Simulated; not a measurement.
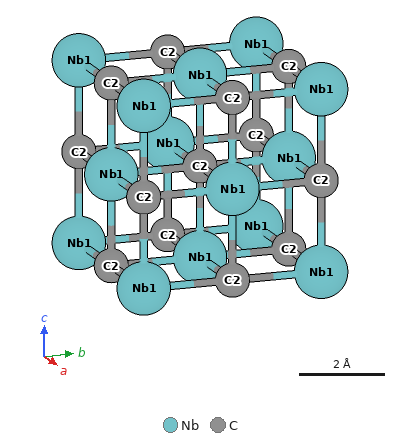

*The structure as given in the input (ball-and-stick view of the cell 4 times as large as that of the calculation, set on its symmetry axes, seen slightly off an axis; atoms are numbered from 1 in the order of the input).*

NbC: single-point calculation

- system: NbC (Fm-3m, 2 atoms in the cell)
- method: DFT, PBE, plane waves, PAW, spin-orbit coupling

The structure derives from an entry of the Crystallography Open Database. Figures and captions count atoms from 1; the log counts them from 0 in places.

### What the program printed
```
scf.n_extra_bands = 16 over 17 filled bands (N_el = 17.0): the run solves 33 bands
Engine: dft, aarch64-unknown-linux-gnu
Pseudopotentials: kind: paw_fr
Pseudopotential: Nb, paw_fr, valence charge 13, recommended cutoff 420 eV (normal), Nb.paw#standard-fr
Pseudopotential: C, paw_fr, valence charge 4, recommended cutoff 420 eV (normal), C.paw#standard-fr
Functional definition: PBE
  parameter kappa = 0.804
  parameter beta = 0.06672455060314922
  exchange = pbe_x(kappa = kappa, mu = beta*pi^2/3)
  correlation = pbe_c(beta = beta)
non-collinear run that drives no moment, with spin-orbit: no starting moment large enough to seed its density (crystal.atoms[].spin), no starting occupations that ask for one, no magnetisation constraint and no magnetic field, so the semilocal B_xc is pinned to zero
Crystal: 2 atoms, lattice volume = 22.554 Å³
Basis set: ecut = 420 eV, 459 PW (Γ), exchange–correlation on 48×48×48 points (8 copies of the dense FFT grid, shifted against one another)
Bands: 33, of which v1, the nominal top of the filled ones, is band 17 counted from 1 (16 counted from 0)
Symmetry: 48 space group operations + 48 with time reversal
Magnetic group: BNS 225.117 (UNI 1619), of the structure as read, at distance tolerance 2.8e-5 Å
k-points: 104 of 2744
Projection manifold: j_resolved (fully-relativistic pseudo-atomic orbitals)
Non-local potential: Nb, projectors of the file, l = 0: 3, l = 1: 4, l = 2: 4, l = 3: 2
Non-local potential: C, projectors of the file, l = 0: 2, l = 1: 4, l = 2: 2
PAW form: soft (Blöchl's): semilocal exchange-correlation on the pseudo side does not see the compensation charge
PAW one-centre angular grid: Nb, 590 points (default); XC on 64 Gauss nodes
PAW one-centre angular grid: C, 110 points (default); XC on 64 Gauss nodes
Initial density: superposition of atomic densities (chi_scale 0.1, normalization cell, long waves kept (reshape's long-wave potential 0.00 eV rms))
Initial wavefunctions: pseudopotential atomic-orbital guess
Functional: x = pbe(κ = 0.804, μ = 0.2195149727645171), c = pbe(β = 0.06672455060314922)
SCF iter   1: F=—  HF=-4807.563740 eV  |F-HF|=—  |Δ(HF+E_count)|=         —  Δρ=1.66e-1  dr2=9.15e0  dr2_m=0.00e0 (ungated)  ethr=3.10e-3  |M|=0.00e0 ∫|m|=0.00e0 μB  |m|>n=0.0e0 m-floor=0.0e0 τ_xc=0.0e0  β_m=0.30  ⟨swp⟩=5.6  Hψ=15936  notcnv=0  defer=397
preconditioner: auto → none  [metal: Δε(μ)=0.017 eV  Ē_g=14.312 eV  σ=0.050 eV  W_gap=0.19  n_scr=8 (ndim 8)  ℏωp=23.5 eV  f_vac=0.000  D(μ)=1.16/eV (n_scr^D=14)  sad-step TF]
SCF iter   2: F=—  HF=-4805.936330 eV  |F-HF|=—  |Δ(HF+E_count)|=    1.63e0  Δρ=8.97e-2  dr2=2.66e0  dr2_m=0.00e0 (ungated)  ethr=3.10e-3  |M|=0.00e0 ∫|m|=0.00e0 μB  |m|>n=0.0e0 m-floor=0.0e0 τ_xc=0.0e0  β_m=0.47  ⟨swp⟩=2.1  Hψ=5847  notcnv=0  defer=888
SCF iter   3: F=—  HF=-4805.320115 eV  |F-HF|=—  |Δ(HF+E_count)|=   6.16e-1  Δρ=2.20e-2  dr2=5.99e-2  dr2_m=0.00e0 (ungated)  ethr=3.10e-3  |M|=0.00e0 ∫|m|=0.00e0 μB  |m|>n=0.0e0 m-floor=0.0e0 τ_xc=0.0e0  β_m=0.58  ⟨swp⟩=2.6  Hψ=5198  notcnv=0  defer=888
SCF iter   4: F=—  HF=-4805.317898 eV  |F-HF|=—  |Δ(HF+E_count)|=   2.22e-3  Δρ=6.79e-3  dr2=1.02e-2  dr2_m=0.00e0 (ungated)  ethr=3.52e-4  |M|=0.00e0 ∫|m|=0.00e0 μB  |m|>n=0.0e0 m-floor=0.0e0 τ_xc=0.0e0  β_m=0.61  ⟨swp⟩=2.2  Hψ=5057  notcnv=0  defer=882
SCF iter   5: F=—  HF=-4805.316287 eV  |F-HF|=—  |Δ(HF+E_count)|=   1.61e-3  Δρ=9.22e-4  dr2=1.99e-4  dr2_m=0.00e0 (ungated)  ethr=6.03e-5  |M|=0.00e0 ∫|m|=0.00e0 μB  |m|>n=0.0e0 m-floor=0.0e0 τ_xc=0.0e0  β_m=0.80  ⟨swp⟩=2.4  Hψ=3969  notcnv=0  defer=880
SCF iter   6: F=—  HF=-4805.316275 eV  |F-HF|=—  |Δ(HF+E_count)|=   1.22e-5  Δρ=9.02e-5  dr2=1.13e-6  dr2_m=0.00e0 (ungated)  ethr=1.17e-6  |M|=0.00e0 ∫|m|=0.00e0 μB  |m|>n=0.0e0 m-floor=0.0e0 τ_xc=0.0e0  β_m=0.90  ⟨swp⟩=2.7  Hψ=4320  notcnv=0  defer=880
SCF iter   7: F=—  HF=-4805.316275 eV  |F-HF|=—  |Δ(HF+E_count)|=   4.19e-8  Δρ=9.25e-6  dr2=2.83e-8  dr2_m=0.00e0 (ungated)  ethr=5.88e-10  |M|=0.00e0 ∫|m|=0.00e0 μB  |m|>n=0.0e0 m-floor=0.0e0 τ_xc=0.0e0  β_m=0.89  ⟨swp⟩=13.8  Hψ=25066  notcnv=0
SCF iter   8: F=-4805.316275 eV  HF=-4805.316275 eV  |F-HF|=6.28e-11  |Δ(HF+E_count)|=   6.24e-9  Δρ=5.45e-7  dr2=8.58e-11  dr2_m=0.00e0 (ungated)  ethr=1.67e-10  |M|=0.00e0 ∫|m|=0.00e0 μB  |m|>n=0.0e0 m-floor=0.0e0 τ_xc=0.0e0  ⟨swp⟩=4.7  Hψ=13130  notcnv=0
SCF 1 converged in 8 iterations: F = -4805.316275 eV  dr2 = 8.58e-11
  greatest PAW one-centre occupation: 0.998 electrons in one spin orbital (limit 2), on the Nb atom at site 0 (counted from 0), in its partial waves of l = 0
SCF converged after 8 iterations
Magnetization: |M| = 0.0000 μB,  M = (+0.0000, +0.0000, +0.0000) μB
Absolute magnetization: 0.0000 μB (∫|m|)
  site 0: m = (+0.0000, +0.0000, +0.0000) μB, |m| = 0.0000 μB  (R = 0.93 Å)
  site 1: m = (+0.0000, +0.0000, +0.0000) μB, |m| = 0.0000 μB  (R = 0.93 Å)
Free energy (F): -4805.316275 eV
Harris-Foulkes:  -4805.316275 eV  (|F-HF|=6.28e-11)
Internal energy: -4805.314641 eV  (E = F + TS)
E sigma→0 (E₀):  -4805.315458 eV
Entropy (-TS):   -0.001634 eV (-0.817 meV/atom)
Fermi energy:    18.669739 eV
--- Per-component energies (eV) ---
  E_band       = -36.484007
  E_kinetic    = 483.793911
  E_local      = -707.046102  (includes V_loc(G=0)·N_el)
  E_nonlocal   = 143.683046
  E_hartree    = 214.973260
  E_xc         = -224.944545
  E_vxc        = -274.365975  (∫ρ·V_xc dr)
  E_paw        = -3172.205585  (= ΣΔE_a)
  E_vpaw       = -112.495353  (= ΣTr[D̂ρ^β])
  E_aug_tail   = 0.000017  (compensation charges beyond the density's cutoff)
  E_ewald      = -1543.568645
  E_smearing   = -0.001634  (= −TS)
  E_closure    = 0.000000  (closes the sum)
  Σ components = -4805.316275   (vs F -4805.316275, Δ=0.00e0)
--- Forces (eV/Å), atoms counted from 1 ---
  atom   1  Nb     0.00000000    -0.00000000     0.00000000
  atom   2  C     -0.00000000    -0.00000000    -0.00000000
  max |Σ_I F_I| component: 7.91e-28 eV/Å
--- Stress (GPa, compression-positive) ---
        0.000039      -0.000000       0.000000
       -0.000000       0.000039      -0.000000
       -0.000000       0.000000       0.000039
  P = ⅓ Tr σ = 0.0000 GPa (0.000 kbar)
--- Band table (eV; the first three rows and the last of 104) ---
  k-point 0: bands = ["-37.1462", "-37.1462", "-14.3550", "-14.3550", "-12.2056", "-12.2056", "-12.2056", "-12.2056", "5.1969", "5.1969", "17.2602", "17.2602", "17.2602", "17.2602", "17.3586", "17.3586", "18.3081", "18.3081", "18.3786", "18.3786", "18.3786", "18.3786", "18.9390", "18.9390", "18.9390", "18.9390", "26.0812", "26.0812", "28.5313", "28.5313", "40.5537", "40.5537", "40.5537"]
  k-point 1: bands = ["-37.1412", "-37.1412", "-14.3696", "-14.3696", "-12.2376", "-12.2376", "-12.2098", "-12.2098", "5.3243", "5.3243", "16.7152", "16.7152", "16.9976", "16.9976", "17.0697", "17.0697", "17.7405", "17.7405", "17.7885", "17.7885", "18.6826", "18.6826", "20.0379", "20.0379", "20.0445", "20.0445", "26.3218", "26.3218", "28.8389", "28.8389", "39.5400", "39.5400", "40.0247"]
  k-point 2: bands = ["-37.1271", "-37.1271", "-14.4118", "-14.4118", "-12.3246", "-12.3246", "-12.2215", "-12.2215", "5.6914", "5.6914", "15.6679", "15.6679", "16.0693", "16.0693", "16.1066", "16.1066", "17.9628", "17.9628", "17.9783", "17.9783", "19.0991", "19.0991", "21.5151", "21.5151", "21.5204", "21.5204", "26.9116", "26.9116", "29.6475", "29.6475", "37.8141", "37.8141", "38.5186"]
  k-point 103: bands = ["-37.0095", "-37.0095", "-14.7319", "-14.7319", "-12.7409", "-12.7409", "-12.5818", "-12.5818", "7.2798", "7.2798", "14.1055", "14.1055", "14.1555", "14.1555", "14.3319", "14.3319", "19.5547", "19.5547", "20.5968", "20.5968", "21.7752", "21.7752", "23.4273", "23.4273", "24.1188", "24.1188", "31.0311", "31.0311", "31.7004", "31.7004", "32.0034", "32.0034", "35.4708"]
```

### File rho_z.tsv
```
# z_ang	rho[e/angstrom^3]	m_x[e/angstrom^3]	m_y[e/angstrom^3]	m_z[e/angstrom^3]	m_norm[e/angstrom^3]
# format = dft-planar-average/11
# lattice	0.000000000	2.242484598	2.242484598
# lattice	2.242484598	0.000000000	2.242484598
# lattice	2.242484598	2.242484598	0.000000000
# sites	2
# site	41	0.000000000	0.000000000	0.000000000
# site	6	2.242484598	2.242484598	2.242484598
0.000000	1.150112e0	0.000000e0	0.000000e0	0.000000e0	0.000000e0
0.132140	1.136161e0	0.000000e0	0.000000e0	0.000000e0	0.000000e0
0.264279	1.089518e0	0.000000e0	0.000000e0	0.000000e0	0.000000e0
0.396419	1.003552e0	0.000000e0	0.000000e0	0.000000e0	0.000000e0
0.528559	8.840472e-1	0.000000e0	0.000000e0	0.000000e0	0.000000e0
0.660698	7.536564e-1	0.000000e0	0.000000e0	0.000000e0	0.000000e0
0.792838	6.412770e-1	0.000000e0	0.000000e0	0.000000e0	0.000000e0
0.924978	5.664761e-1	0.000000e0	0.000000e0	0.000000e0	0.000000e0
1.057117	5.316236e-1	0.000000e0	0.000000e0	0.000000e0	0.000000e0
1.189257	5.251426e-1	0.000000e0	0.000000e0	0.000000e0	0.000000e0
1.321397	5.310204e-1	0.000000e0	0.000000e0	0.000000e0	0.000000e0
1.453536	5.375454e-1	0.000000e0	0.000000e0	0.000000e0	0.000000e0
1.585676	5.399815e-1	0.000000e0	0.000000e0	0.000000e0	0.000000e0
1.717816	5.375454e-1	0.000000e0	0.000000e0	0.000000e0	0.000000e0
1.849955	5.310204e-1	0.000000e0	0.000000e0	0.000000e0	0.000000e0
1.982095	5.251426e-1	0.000000e0	0.000000e0	0.000000e0	0.000000e0
2.114235	5.316236e-1	0.000000e0	0.000000e0	0.000000e0	0.000000e0
2.246374	5.664761e-1	0.000000e0	0.000000e0	0.000000e0	0.000000e0
2.378514	6.412770e-1	0.000000e0	0.000000e0	0.000000e0	0.000000e0
2.510654	7.536564e-1	0.000000e0	0.000000e0	0.000000e0	0.000000e0
2.642793	8.840472e-1	0.000000e0	0.000000e0	0.000000e0	0.000000e0
2.774933	1.003552e0	0.000000e0	0.000000e0	0.000000e0	0.000000e0
2.907073	1.089518e0	0.000000e0	0.000000e0	0.000000e0	0.000000e0
3.039212	1.136161e0	0.000000e0	0.000000e0	0.000000e0	0.000000e0
```

### File v_z.tsv
```
# z_ang	v_es[eV]	v_tot[eV]	b_x[eV]	b_y[eV]	b_z[eV]
# format = dft-planar-average/11
# xc	pbe
# density_cutoff_ev	1680
# datasets	Nb=:simpson_from_first_knot:soft	C=:simpson_from_first_knot:soft
# lattice	0.000000000	2.242484598	2.242484598
# lattice	2.242484598	0.000000000	2.242484598
# lattice	2.242484598	2.242484598	0.000000000
# sites	2
# site	41	0.000000000	0.000000000	0.000000000
# site	6	2.242484598	2.242484598	2.242484598
0.000000	-1.642508e0	-1.565612e1	0.000000e0	0.000000e0	0.000000e0
0.132140	-1.233380e0	-1.521157e1	0.000000e0	0.000000e0	0.000000e0
0.264279	-5.648392e-2	-1.392082e1	0.000000e0	0.000000e0	0.000000e0
0.396419	1.749611e0	-1.191374e1	0.000000e0	0.000000e0	0.000000e0
0.528559	3.967607e0	-9.421516e0	0.000000e0	0.000000e0	0.000000e0
0.660698	6.320059e0	-6.761292e0	0.000000e0	0.000000e0	0.000000e0
0.792838	8.419246e0	-4.366805e0	0.000000e0	0.000000e0	0.000000e0
0.924978	9.829249e0	-2.709830e0	0.000000e0	0.000000e0	0.000000e0
1.057117	1.040194e1	-1.964646e0	0.000000e0	0.000000e0	0.000000e0
1.189257	1.029340e1	-1.994574e0	0.000000e0	0.000000e0	0.000000e0
1.321397	9.793582e0	-2.507629e0	0.000000e0	0.000000e0	0.000000e0
1.453536	9.269042e0	-3.091626e0	0.000000e0	0.000000e0	0.000000e0
1.585676	9.051362e0	-3.341625e0	0.000000e0	0.000000e0	0.000000e0
1.717816	9.269042e0	-3.091626e0	0.000000e0	0.000000e0	0.000000e0
1.849955	9.793582e0	-2.507629e0	0.000000e0	0.000000e0	0.000000e0
1.982095	1.029340e1	-1.994574e0	0.000000e0	0.000000e0	0.000000e0
2.114235	1.040194e1	-1.964646e0	0.000000e0	0.000000e0	0.000000e0
2.246374	9.829249e0	-2.709830e0	0.000000e0	0.000000e0	0.000000e0
2.378514	8.419246e0	-4.366805e0	0.000000e0	0.000000e0	0.000000e0
2.510654	6.320059e0	-6.761292e0	0.000000e0	0.000000e0	0.000000e0
2.642793	3.967607e0	-9.421516e0	0.000000e0	0.000000e0	0.000000e0
2.774933	1.749611e0	-1.191374e1	0.000000e0	0.000000e0	0.000000e0
2.907073	-5.648392e-2	-1.392082e1	0.000000e0	0.000000e0	0.000000e0
3.039212	-1.233380e0	-1.521157e1	0.000000e0	0.000000e0	0.000000e0
```

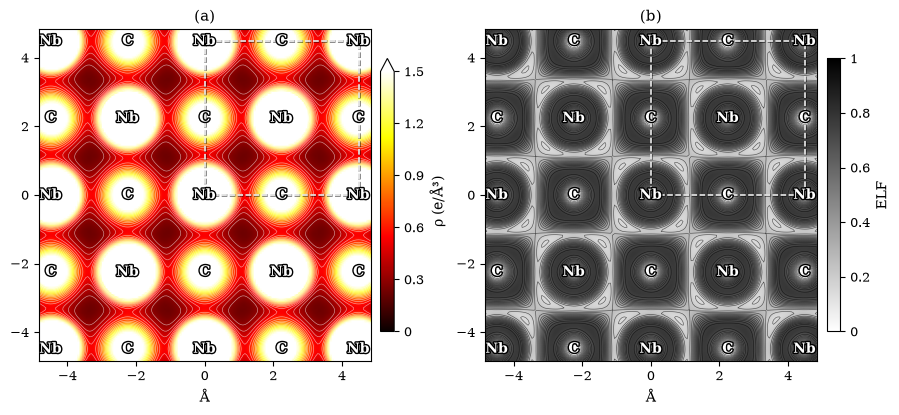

*(a) valence electron density; (b) ELF on the (010) plane of the conventional cell.*

The section cuts through Nb and C sites. Nb–C (2.24 Å): ρ at the midpoint is about 0.55 e/Å³; the ELF is about 0.25 at the midpoint (no shared pair; the contact is polar). Away from the nuclei the density in this plane falls to 0.23 e/Å³ at its lowest. The strong features right at Nb lie inside the PAW spheres (semicore, d or f shells) and say nothing about bonding. In a PAW calculation such maps are meaningful between the atoms, not at the nuclei.

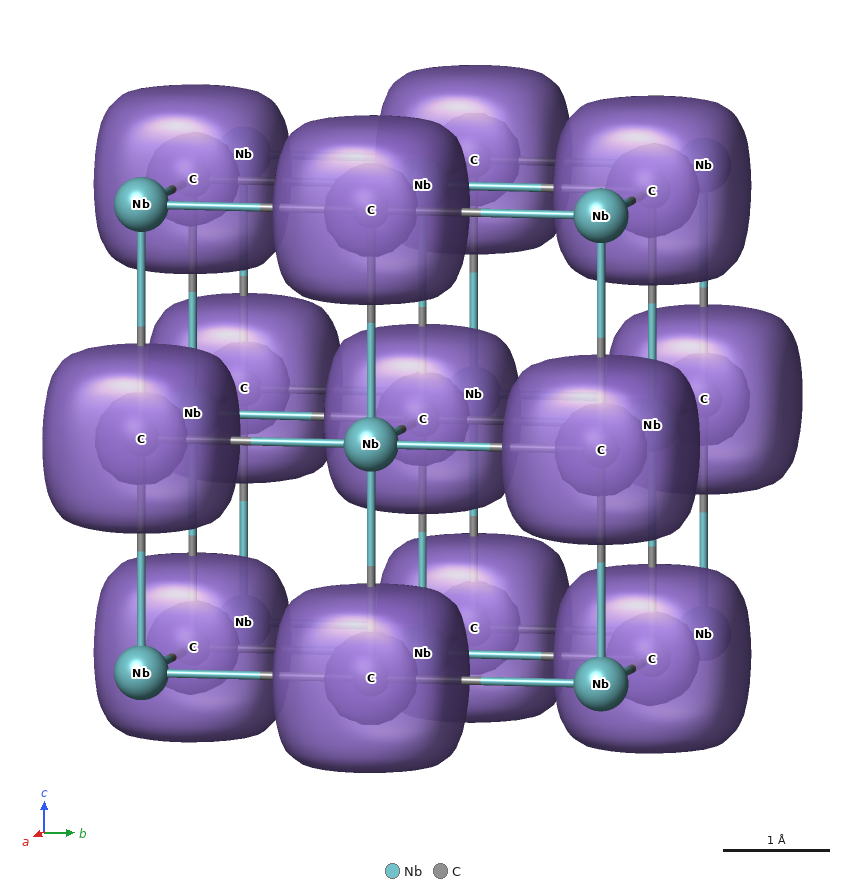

*Isosurface of the electron localisation function at 0.6 (purple), seen slightly off an axis. Core shells and regions of very low density are left out. Sticks mark near contacts. The outline is the cell set on symmetry axes.*

Values along some short contacts: Nb–C (2.24 Å): the ELF is about 0.25 at the midpoint; a polar contact without a shared pair, in a metal.

The run was set up as follows.

### Input file
```yaml
crystal:
  lattice:
    - [0.0, 2.2424845985, 2.2424845985]
    - [2.2424845985, 0.0, 2.2424845985]
    - [2.2424845985, 2.2424845985, 0.0]
  atoms:
    - { symbol: Nb, position: [0.0, 0.0, 0.0] }
    - { symbol: C, position: [0.5, 0.5, 0.5] }
basis:
  ecutwfc: 420
  ecutrho_ratio: 4
kpoints:
  mp_grid: { grid: [14, 14, 14] }
hamiltonian:
  xc: pbe
scf:
  occupations: { method: gaussian, width: 0.05 }
  lower_state_search: standard
  n_extra_bands: 16
output:
  forces: true
  stress: true
  write_density: true
  write_potential: true
  elf: true
  volumetric_format: npy
magnetization:
  noncollinear: true
  spin_orbit: true
```

Launch command:
```bash
dft run input.yaml --threads 4 --pin off --max-ram 7168MiB --backend cpu --events-out ev --progress --plain --runs-dir out
```

### Summary

| quantity | value |
| --- | --- |
| outcome | converged |
| space group (tolerance 0.01 Å) | Fm-3m (225) |
| electrons treated | 17 |
| free energy | −4805.3163 eV |
| Fermi energy | 18.670 eV |
| net moment of the cell | 0.00 μB |
| integrated absolute moment | 0.00 μB |
| pressure | 0.00 GPa |
| largest force (length of the vector) | under 0.001 eV/Å |
| hardware | 4 threads of Arm Neoverse V1, 24 GiB of memory available, shared host |
| wall time | 7.2 s (CPU time 28 s) |
| peak memory | 0.49 GiB |

Settings noted for this run: scf.lower_state_search = "standard", scf.n_extra_bands = 16.
